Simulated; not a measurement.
Read the following structure.

```xyz
4
Lattice="4.0862 0.0000 0.0000 0.0000 4.0862 0.0000 0.0000 0.0000 4.0862" Properties=species:S:1:pos:R:3 pbc="T T T"
Ag    0.0000    3.1097    1.0215
Ag    0.0000    0.9765    3.0646
Ag    2.0431    1.0665    1.0215
Ag    2.0431    3.0196    3.0646
```

### What does this file describe?

The element is silver. The structure has Cmcm (No. 63) symmetry and a base-centred orthorhombic lattice. The cell holds four atoms. Ag is coordinated by twelve Ag in a cuboctahedral arrangement at 2.83 to 2.95 Å. The bonds build a three-dimensional framework.

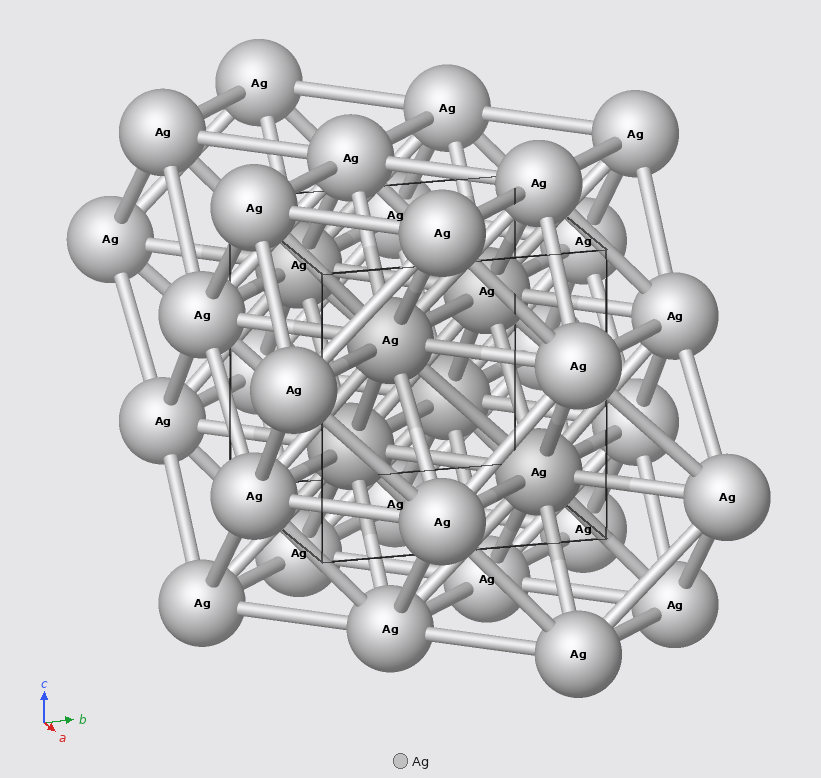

Structure drawing (ball-and-stick), viewed slightly off an axis. Thin lines show the conventional unit cell, with boundary atoms drawn in all their periodic places. Periodic images bonded to atoms of the box are shown as well, in fainter colours.

Origin of the cell: a structure as deposited in the Crystallography Open Database. The cell was then strained or its atoms displaced on purpose. It was run through an electronic-structure code as a DFT input.

At this level of theory the run's own cell isn't at rest (compressed, at 5 GPa), so its distances can differ from those at equilibrium, the more so the softer the solid.

Time and hardware: the PBE single point behind this (2 atoms in its input) took 10 s (wall time) on 2 threads of Intel Xeon Platinum 8488C (Sapphire Rapids), with a peak memory of 0.61 GiB. The command was `dft run input.yaml --threads 2 --pin off --max-ram 5120MiB --backend cpu --events-out ev --progress --plain --runs-dir out`. The host was shared, and the program was a development build.
